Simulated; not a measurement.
# Calculations on AlN and related structures

Part 1: Relaxation

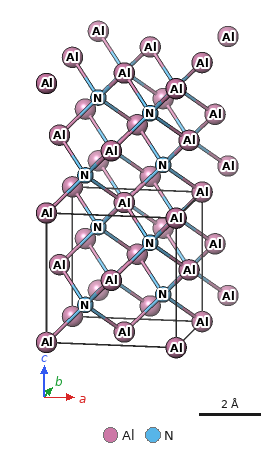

A crystal of AlN (set up in F-43m), before the relaxation. Style: ball-and-stick. Shown: the conventional cell (4 times the calculation's cell), repeated 1 × 2 × 2 with one cell outlined, slightly off an axis. Lengths and directions refer to the drawn axes.

The calculation used an electronic-structure code, DFT PBE, scalar-relativistic, plane waves, PAW.

Input file:
```yaml
crystal:
  lattice:
    - [0.0, 2.1839935596, 2.1839935596]
    - [2.1839935596, 0.0, 2.1839935596]
    - [2.1839935596, 2.1839935596, 0.0]
  atoms:
    - { symbol: Al, position: [0.0, 0.0, 0.0] }
    - { symbol: "N", position: [0.75, 0.75, 0.75] }
basis:
  ecutwfc: 420
kpoints:
  mp_grid: { grid: [10, 10, 10] }
hamiltonian:
  xc: pbe
scf:
  occupations: { method: gaussian, width: 0.02 }
output:
  forces: true
  stress: true
  eigenvalues: true
relax:
  adjacent_minimum: "off"
  f_tol: 0.005
  max_steps: 80
  cell: { stress_tol: 0.05 }
```

Launched with:
```bash
dft run input.yaml --threads 4 --pin off --max-ram 10240MiB --backend cpu --events-out ev --progress --plain --runs-dir out
```

**Predict the outcome.**

No atom moves by more than 0.005 Å relative to the cell. The volume changes by +2.4 %, with a = b = c 4.368 → 4.403 Å (+0.8 %). Near-neighbour distances that change, for instance: Al1–N2 1.891 → 1.907 Å. The space group stays F-43m (No. 216). The energy falls by 7.6 meV per cell of the calculation in 4 accepted moves (6 points after the start). All forces vanish by symmetry, so only the cell relaxes. The pressure goes from 4.86 to 0.00 GPa. At 2 points the geometry stayed and the basis and grid were re-selected for the new cell (energy shift of 1.8 meV per cell of the calculation at most each time).

Part 2: Relaxation

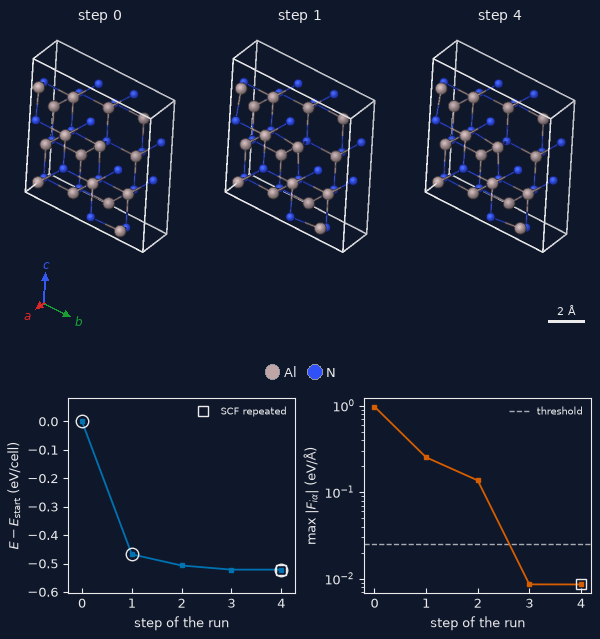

Frames of a relaxation of a defect cell of composition Al₁₆N₁₅ (cell charge +2), marked on the history of the run. The picture is a ball-and-stick view of the cell of the calculation (origin shifted), seen slightly off an axis.

Case: N vacancy (site c), charge +2, atoms relaxed at the host's cell.

Method: DFT PBE, scalar-relativistic, plane waves, PAW. Set-up: plane-wave cutoff 420 eV; k-point mesh 4 × 4 × 4; occupations gaussian; smearing width 0.01 eV; mesh shifted by (0.5, 0.5, 0.5); collinear spin; atoms relaxed in a fixed cell; force threshold 0.025 eV/Å; at most 45 steps.

What happens along the run?

Answer. After 3 accepted moves (4 points after the start) the energy has fallen by 0.521 eV per cell of the calculation. Largest force component: 0.97 eV/Å at the start, 0.0086 eV/Å at the end. 1 step only repeated the SCF at the same geometry. The largest moves, 0.16 Å, are those of Al atoms. Largest moves by element: Al 0.16 Å, N 0.01 Å. The lattice vectors keep their values. Some distances before and after: Al–N 1.885 → 1.853 Å, Al–N 1.901 → 1.887 Å, Al–N 1.919 → 1.926 Å. Among the angles between lasting bonds that change: Al–N–Al 107.8° → 103.3°, N–Al–N 111.2° → 115.0°. The run took 98 s on 4 threads of Arm Neoverse V1, on a shared host, peak memory 1 GiB. Energy changes below include the shifts from bases selected anew. From step 0 to 1: Al atoms move most (0.15 Å), energy −0.467 eV per cell of the calculation. From step 1 to 4: N atoms move most (0.02 Å), energy −53.9 meV per cell of the calculation.

Limits of the set-up: the periodic images lie only 7.6 Å apart, so the values are limited by the cell's size; the cell is charged, on a uniform background, and energies carry no finite-size correction.

Part 3: Defect

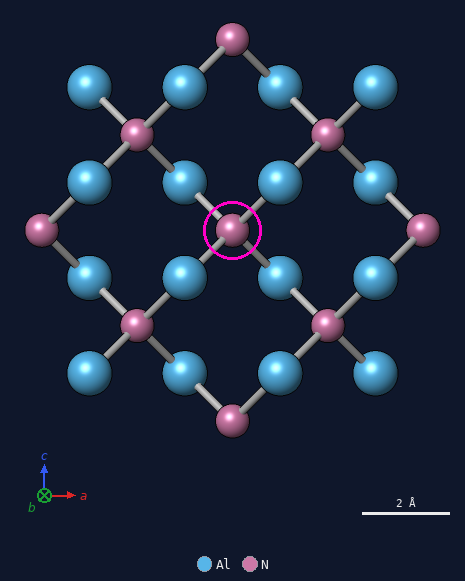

Perfect AlN. The picture is a ball-and-stick view of the atoms within 5.4 Å of one point, in a slice 4.2 Å thick across the line of sight, seen along the b axis.

Computed with an electronic-structure code, DFT PBE, scalar-relativistic, plane waves, PAW. Set-up: plane-wave cutoff 420 eV; k-point mesh 4 × 4 × 4; occupations gaussian; smearing width 0.01 eV; mesh shifted by (0.5, 0.5, 0.5); collinear spin. The cell is small and the k-mesh coarse, so the numbers are rough. The axes drawn are those of the host's conventional cell.

A nitrogen atom is taken out (a vacancy) at the ringed place, in charge state 0. The supercell has 32 sites, and the atoms are relaxed at the host's cell.

### How do the neighbours respond?

Around the empty N site the host had 4 Al at 1.91 Å; after relaxation the nearest atoms are 4 Al at 1.91 Å. Relaxing the atoms from the host's sites lowers the energy by 0.01 eV. At a tolerance of 0.02 Å the relaxed supercell has space group I-43m.

The relaxed defect, seen from the same direction:

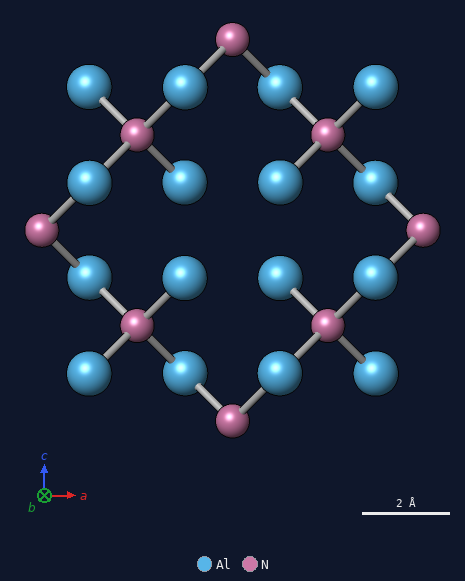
